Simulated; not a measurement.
## Geometry relaxation of Al$_{3}$VGa$_{12}$N$_{16}$ (charge +1) (part 3 of 3)

The same run, continued: Al$_{3}$VGa$_{12}$N$_{16}$ (defect cell, 32 atoms in the cell, total charge +1); DFT PBE, scalar-relativistic, plane waves, PAW, spin-polarised; cutoff 420 eV, 2×2×2 k-mesh, Gaussian smearing of 0.01 eV, collinear spins. The structure derives from a Materials Project entry. It belongs to a series of runs on one base structure; here: V on a Al site (b), charge +1, atoms relaxed at the host's cell, started again with a moment of 3 μB.

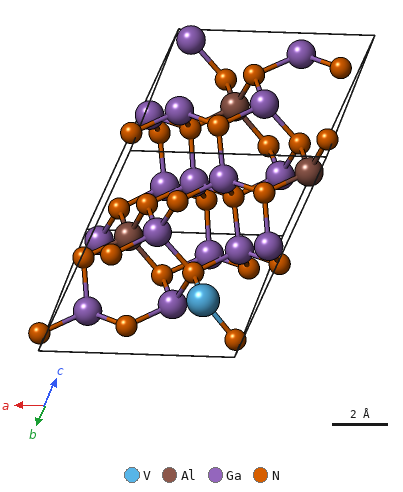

The geometry at step 2 of the log (ball-and-stick view of the cell of the calculation, seen at an oblique angle).

Log, continued:
```
  k-point 2 ↓: bands = ["-54.0055", "-28.3462", "-28.1347", "-27.2190", "-6.2803", "-5.9315", "-5.8319", "-5.7705", "-5.7299", "-5.7202", "-5.6356", "-5.5613", "-5.5210", "-5.5149", "-5.4665", "-5.4198", "-5.3186", "-5.2780", "-5.2095", "-5.1383", "-4.2406", "-4.2298", "-4.2258", "-4.2209", "-4.2162", "-4.2122", "-4.1983", "-4.1931", "-4.1885", "-4.1850", "-4.1777", "-4.1751", "-4.1704", "-4.1620", "-4.1406", "-4.1375", "-4.1330", "-4.1215", "-4.1181", "-4.1095", "-4.1016", "-4.0959", "-4.0899", "-4.0802", "-4.0689", "-4.0652", "-4.0593", "-4.0553", "-4.0453", "-4.0392", "-4.0341", "-4.0283", "-4.0248", "-4.0070", "-3.9998", "-3.9934", "-3.9792", "-3.9748", "-3.9560", "-3.9496", "-3.9433", "-3.9142", "-3.8862", "-3.8843", "-3.8732", "-3.8508", "-3.6670", "-3.6213", "-3.4320", "-3.4106", "-3.1800", "-3.0513", "-2.9643", "-2.8288", "-2.8138", "-2.7952", "-2.4940", "-2.4312", "-2.2980", "-2.2142", "2.8085", "2.8857", "3.1724", "3.2632", "3.3048", "3.4881", "3.5718", "3.6002", "3.6641", "4.1511", "4.3444", "4.4131", "4.6355", "4.7595", "4.9677", "5.0809", "5.4226", "5.6328", "5.7080", "5.8501", "5.9890", "6.1983", "6.4018", "6.5154", "6.6221", "6.6799", "6.7546", "6.8461", "6.9416", "7.0392", "7.1419", "7.2405", "7.2839", "7.4087", "7.4748", "7.5225", "7.5495", "7.5712", "7.6122", "7.6443", "7.7174", "7.7649", "7.8024", "7.8779", "8.1060", "8.2557", "8.5325", "8.6614", "11.3565", "12.2176", "12.3362", "12.4136", "12.6513", "12.9120", "14.1755", "14.2783", "14.3152", "14.3759", "14.4226", "14.4711", "14.6658", "14.7390", "14.9136", "15.0298", "15.1139", "15.2302", "15.3955", "15.6049", "15.8548", "16.0487", "16.1817", "16.5168", "16.7681", "16.9183", "16.9966", "17.1094", "17.1708", "17.2641", "17.4587", "17.5806", "17.7248", "17.9641"]
--- Relaxed structure (2 steps of the walk, 2 accepted, 0 SCFs on fresh bases) ---
  F+E_penalty+E_count = -56095.40492868 eV   max|allowed force component| = 3.614e-3 eV/Å
  atoms:
    - { symbol: V, position: [0.2879539113999998, 0.9572367883, 0.25] }
    - { symbol: Al, position: [0.5463403541500002, 0.2101562246, 0.7542814757000001] }
    - { symbol: Al, position: [0.7905262782999999, 0.4582650372, 0.25] }
    - { symbol: Al, position: [0.04205887845000006, 0.7058747488999999, 0.7457185243] }
    - { symbol: Ga, position: [0.20529991859999994, 0.5399892354000001, 0.25] }
    - { symbol: Ga, position: [0.45843840859999996, 0.7937676578000001, 0.7501929966000002] }
    - { symbol: Ga, position: [0.7094129018000002, 0.041700325699999985, 0.25] }
    - { symbol: Ga, position: [0.958245412, 0.29357466119999986, 0.7498070034] }
    - { symbol: Ga, position: [0.8323078862, 0.6639799445000001, 0.0001613344] }
    - { symbol: Ga, position: [0.08214655180000002, 0.9138186101000001, 0.49983866560000006] }
    - { symbol: Ga, position: [0.3318762197999999, 0.16659957290000005, -0.0031993909] }
    - { symbol: Ga, position: [0.5850756107, 0.4197989637999999, 0.5031993909] }
    - { symbol: Ga, position: [0.91576939585, 0.08618153055000005, 0.000142331] }
    - { symbol: Ga, position: [0.16562706485, 0.33603919955, 0.49985766900000006] }
    - { symbol: Ga, position: [0.41804049689999995, 0.5820474666000001, -0.0028094815] }
    - { symbol: Ga, position: [0.6708499783999999, 0.8348569481, 0.5028094815] }
    - { symbol: N, position: [0.39282298999999976, 0.735606639, 0.25] }
    - { symbol: N, position: [0.6457877957, 0.9853375792000001, 0.7499614562000001] }
    - { symbol: N, position: [0.8944358297999999, 0.23561630360000002, 0.25] }
    - { symbol: N, position: [0.14582633950000007, 0.4853761229999999, 0.7500385438] }
    - { symbol: N, position: [0.030275541099999803, 0.8530643044, -0.0021588161] }
    - { symbol: N, position: [0.28243435720000004, 0.10522312050000002, 0.5021588161] }
    - { symbol: N, position: [0.5286891824, 0.3542464597, 0.0008528441] }
    - { symbol: N, position: [0.7778363383, 0.6033936156, 0.4991471559] }
    - { symbol: N, position: [0.10606429739999997, 0.27287817580000007, -0.0005152464] }
    - { symbol: N, position: [0.3565795438, 0.5233934222, 0.5005152464] }
    - { symbol: N, position: [0.6071107122999999, 0.7735301877000001, -7.71383e-5] }
    - { symbol: N, position: [0.8571878506000001, 0.023607325999999984, 0.5000771383] }
    - { symbol: N, position: [0.9751105965999998, 0.6427390238999999, 0.25] }
    - { symbol: N, position: [0.22587330510000003, 0.8930500963999999, 0.74962488] }
    - { symbol: N, position: [0.4725456067, 0.1404274711, 0.25] }
    - { symbol: N, position: [0.7262484251, 0.39342521639999994, 0.75037512] }
--- Löwdin populations: 32 sites ---
  site symbol       q [e]    m [muB]
     0      V     11.7259     0.9900
     1     Al      1.8831     0.0072
     2     Al      1.8695     0.0004
     3     Al      1.8831     0.0072
     4     Ga     12.2293     0.0115
     5     Ga     12.2121     0.0007
     6     Ga     12.2267     0.0095
     7     Ga     12.2121     0.0007
     8     Ga     12.2309     0.0029
     9     Ga     12.2309     0.0029
    10     Ga     12.2296     0.0037
    11     Ga     12.2296     0.0037
    12     Ga     12.2293     0.0041
    13     Ga     12.2293     0.0041
    14     Ga     12.2271     0.0053
    15     Ga     12.2271     0.0053
    16      N      5.7002    -0.0168
    17      N      5.7887    -0.0015
    18      N      5.7873     0.0033
    19      N      5.7887    -0.0015
    20      N      5.7708    -0.0195
    21      N      5.7708    -0.0195
    22      N      5.8520    -0.0009
    23      N      5.8520    -0.0009
    24      N      5.7190     0.0020
    25      N      5.7190     0.0020
    26      N      5.7181     0.0013
    27      N      5.7181     0.0013
    28      N      5.7934     0.0001
    29      N      5.7915    -0.0013
    30      N      5.7044    -0.0115
    31      N      5.7915    -0.0013
  spilling = 0.002565 (of n_electrons = 257.000000)
```

File populations.tsv:
```
# site	symbol	l	j	q_up	q_dn
# orbitals = lowdin
# n_electrons = 257.000000
# spilling = 0.002565
0	V	0_3S	-	0.987979	0.988043
0	V	0_4S	-	0.182048	0.174107
0	V	1_3P	-	2.985992	2.986141
0	V	2_3D	-	2.201918	1.219645
1	Al	0_3S	-	0.293018	0.289551
1	Al	1_3P	-	0.652139	0.648375
2	Al	0_3S	-	0.288111	0.287993
2	Al	1_3P	-	0.646853	0.646587
3	Al	0_3S	-	0.293018	0.289551
3	Al	1_3P	-	0.652139	0.648375
4	Ga	0_4S	-	0.416810	0.411198
4	Ga	1_4P	-	0.714273	0.708443
4	Ga	2_3D	-	4.989320	4.989291
5	Ga	0_4S	-	0.410095	0.410099
5	Ga	1_4P	-	0.706732	0.705997
5	Ga	2_3D	-	4.989577	4.989586
6	Ga	0_4S	-	0.417083	0.412532
6	Ga	1_4P	-	0.711532	0.706695
6	Ga	2_3D	-	4.989480	4.989394
7	Ga	0_4S	-	0.410095	0.410099
7	Ga	1_4P	-	0.706732	0.705997
7	Ga	2_3D	-	4.989577	4.989586
8	Ga	0_4S	-	0.414790	0.413181
8	Ga	1_4P	-	0.712589	0.711193
8	Ga	2_3D	-	4.989554	4.989630
9	Ga	0_4S	-	0.414790	0.413181
9	Ga	1_4P	-	0.712589	0.711193
9	Ga	2_3D	-	4.989554	4.989630
10	Ga	0_4S	-	0.415275	0.413813
10	Ga	1_4P	-	0.711669	0.709448
10	Ga	2_3D	-	4.989663	4.989684
11	Ga	0_4S	-	0.415275	0.413813
11	Ga	1_4P	-	0.711669	0.709448
11	Ga	2_3D	-	4.989663	4.989684
12	Ga	0_4S	-	0.415540	0.413741
12	Ga	1_4P	-	0.711619	0.709190
12	Ga	2_3D	-	4.989571	4.989679
13	Ga	0_4S	-	0.415540	0.413741
13	Ga	1_4P	-	0.711619	0.709190
13	Ga	2_3D	-	4.989571	4.989679
14	Ga	0_4S	-	0.416305	0.414048
14	Ga	1_4P	-	0.710176	0.707084
14	Ga	2_3D	-	4.989706	4.989779
15	Ga	0_4S	-	0.416305	0.414048
15	Ga	1_4P	-	0.710176	0.707084
15	Ga	2_3D	-	4.989706	4.989779
16	N	0_2S	-	0.730864	0.732519
16	N	1_2P	-	2.110814	2.125982
17	N	0_2S	-	0.706691	0.706504
17	N	1_2P	-	2.186873	2.188592
18	N	0_2S	-	0.708277	0.707254
18	N	1_2P	-	2.187015	2.184722
19	N	0_2S	-	0.706691	0.706504
19	N	1_2P	-	2.186873	2.188592
20	N	0_2S	-	0.731217	0.732800
20	N	1_2P	-	2.144432	2.162317
21	N	0_2S	-	0.731217	0.732800
21	N	1_2P	-	2.144432	2.162317
22	N	0_2S	-	0.708092	0.707789
22	N	1_2P	-	2.217469	2.218624
23	N	0_2S	-	0.708092	0.707789
23	N	1_2P	-	2.217469	2.218624
24	N	0_2S	-	0.705429	0.704723
24	N	1_2P	-	2.155047	2.153752
25	N	0_2S	-	0.705429	0.704723
25	N	1_2P	-	2.155047	2.153752
26	N	0_2S	-	0.705834	0.705043
26	N	1_2P	-	2.153856	2.153375
27	N	0_2S	-	0.705834	0.705043
27	N	1_2P	-	2.153856	2.153375
28	N	0_2S	-	0.707269	0.707208
28	N	1_2P	-	2.189484	2.189480
29	N	0_2S	-	0.705419	0.705460
29	N	1_2P	-	2.189698	2.190912
30	N	0_2S	-	0.729975	0.731587
30	N	1_2P	-	2.116500	2.126347
31	N	0_2S	-	0.705419	0.705460
31	N	1_2P	-	2.189698	2.190912
```

Trajectory as extended XYZ (Å, eV, eV/Å), 2 frames, from step=1 to step=2:
```
32
Lattice="-5.1897 0.0000 -5.5320 -5.1975 0.0000 5.5323 5.1936 6.3908 -0.0001" Properties=species:S:1:pos:R:3:forces:R:3 step=1 energy=-56095.40493
V    -5.1712    1.5977    3.7027   -0.0009   0.0000   0.0035
Al   -0.0102    4.8205   -1.8598   -0.0002  -0.0016  -0.0006
Al   -5.1860    1.5977   -1.8380   -0.0036   0.0000   0.0016
Al   -0.0141    4.7658    3.6723   -0.0002   0.0016  -0.0006
Ga   -2.5736    1.5977    1.8516   -0.0014   0.0000   0.0006
Ga   -2.6086    4.7944    1.8552   -0.0003  -0.0007   0.0006
Ga   -2.6000    1.5977   -3.6938    0.0021   0.0000   0.0019
Ga   -2.6047    4.7919   -3.6770   -0.0003   0.0007   0.0006
Ga   -7.7696    0.0010   -0.9310    0.0011  -0.0013  -0.0004
Ga   -2.5799    3.1944    4.6010    0.0011   0.0013  -0.0004
Ga   -2.6049   -0.0204   -0.9143   -0.0001   0.0010  -0.0002
Ga   -2.6049    3.2159   -0.9143   -0.0001  -0.0010  -0.0002
Ga   -5.1998    0.0009   -4.5893   -0.0002   0.0001   0.0000
Ga   -0.0101    3.1945    0.9427   -0.0002  -0.0001   0.0000
Ga   -5.2093   -0.0180    0.9074    0.0004   0.0001   0.0002
Ga   -5.2093    3.2134    0.9074    0.0004  -0.0001   0.0002
N    -4.5635    1.5977    1.8964    0.0008   0.0000  -0.0011
N    -4.5777    4.7929    1.8786    0.0005  -0.0011   0.0004
N    -4.5681    1.5977   -3.6446   -0.0006   0.0000  -0.0019
N     0.6159    4.7934    1.8784    0.0005   0.0011   0.0004
N    -4.6021   -0.0138    4.5519   -0.0004  -0.0001  -0.0028
N     0.5954    3.2092   -0.9804   -0.0004   0.0001  -0.0028
N    -4.5805    0.0054   -0.9649   -0.0004  -0.0003   0.0011
N    -4.5805    3.1900   -0.9649   -0.0004   0.0003   0.0011
N    -1.9714   -0.0033    0.9229    0.0013  -0.0002   0.0001
N    -1.9714    3.1987    0.9229    0.0013   0.0002   0.0001
N    -7.1715   -0.0005    0.9208   -0.0009  -0.0004  -0.0001
N    -1.9741    3.1959   -4.6115   -0.0009   0.0004  -0.0001
N    -7.1028    1.5977   -1.8386    0.0025   0.0000  -0.0007
N    -1.9206    4.7907    3.6910   -0.0004   0.0005   0.0004
N    -1.8838    1.5977   -1.8373    0.0007   0.0000  -0.0012
N    -1.9167    4.7955   -1.8412   -0.0004  -0.0005   0.0004
32
Lattice="-5.1897 0.0000 -5.5320 -5.1975 0.0000 5.5323 5.1936 6.3908 -0.0001" Properties=species:S:1:pos:R:3:forces:R:3 step=2 energy=-56095.40493
V    -5.1712    1.5977    3.7027   -0.0009   0.0000   0.0036
Al   -0.0102    4.8205   -1.8598   -0.0002  -0.0016  -0.0006
Al   -5.1860    1.5977   -1.8380   -0.0036   0.0000   0.0016
Al   -0.0141    4.7658    3.6723   -0.0002   0.0016  -0.0006
Ga   -2.5736    1.5977    1.8516   -0.0014   0.0000   0.0005
Ga   -2.6086    4.7944    1.8552   -0.0003  -0.0007   0.0006
Ga   -2.6000    1.5977   -3.6938    0.0021   0.0000   0.0020
Ga   -2.6047    4.7919   -3.6770   -0.0003   0.0007   0.0006
Ga   -7.7696    0.0010   -0.9310    0.0011  -0.0013  -0.0004
Ga   -2.5799    3.1944    4.6010    0.0011   0.0013  -0.0004
Ga   -2.6049   -0.0204   -0.9143   -0.0001   0.0011  -0.0003
Ga   -2.6049    3.2159   -0.9143   -0.0001  -0.0011  -0.0003
Ga   -5.1998    0.0009   -4.5893   -0.0002   0.0000   0.0000
Ga   -0.0101    3.1945    0.9427   -0.0002   0.0000   0.0000
Ga   -5.2093   -0.0180    0.9074    0.0004   0.0002   0.0002
Ga   -5.2093    3.2134    0.9074    0.0004  -0.0002   0.0002
N    -4.5635    1.5977    1.8964    0.0009   0.0000  -0.0014
N    -4.5777    4.7929    1.8786    0.0005  -0.0011   0.0005
N    -4.5681    1.5977   -3.6446   -0.0007   0.0000  -0.0019
N     0.6159    4.7934    1.8784    0.0005   0.0011   0.0005
N    -4.6021   -0.0138    4.5519   -0.0004  -0.0003  -0.0028
N     0.5954    3.2092   -0.9804   -0.0004   0.0003  -0.0028
N    -4.5805    0.0054   -0.9649   -0.0004  -0.0003   0.0011
N    -4.5805    3.1900   -0.9649   -0.0004   0.0003   0.0011
N    -1.9714   -0.0033    0.9229    0.0013  -0.0002   0.0001
N    -1.9714    3.1987    0.9229    0.0013   0.0002   0.0001
N    -7.1715   -0.0005    0.9208   -0.0009  -0.0004  -0.0001
N    -1.9741    3.1959   -4.6115   -0.0009   0.0004  -0.0001
N    -7.1028    1.5977   -1.8386    0.0024   0.0000  -0.0007
N    -1.9206    4.7907    3.6910   -0.0004   0.0005   0.0004
N    -1.8838    1.5977   -1.8373    0.0004   0.0000  -0.0012
N    -1.9167    4.7955   -1.8412   -0.0004  -0.0005   0.0004
```

Results in brief:

| quantity | value |
| --- | --- |
| outcome | converged |
| electrons treated | 257 |
| free energy | −56095.4049 eV |
| Fermi energy | 10.773 eV |
| gap on the k-point mesh | 0.07 eV |
| net moment of the cell | 1.00 μB |
| integrated absolute moment | 1.19 μB |
| final volume | 367.24 Å³ |
| largest force (length of the vector) at the end | 0.004 eV/Å |
| hardware | 4 threads of Arm Neoverse V2, 24 GiB of memory available, shared host |
| wall time | 39 s (CPU time 2.5 min) |
| peak memory | 1.5 GiB |

The cell is charged and computed with a neutralising background, so its energy and pressure depend on the cell and aren't those of a real crystal. The mesh needn't hold the band edges, so the true gap of this method can differ. Semilocal DFT without U tends to delocalise the d electrons of such compounds and to underestimate the gap. The k-point mesh may be coarse for a cell of this size, so the results may not be converged.
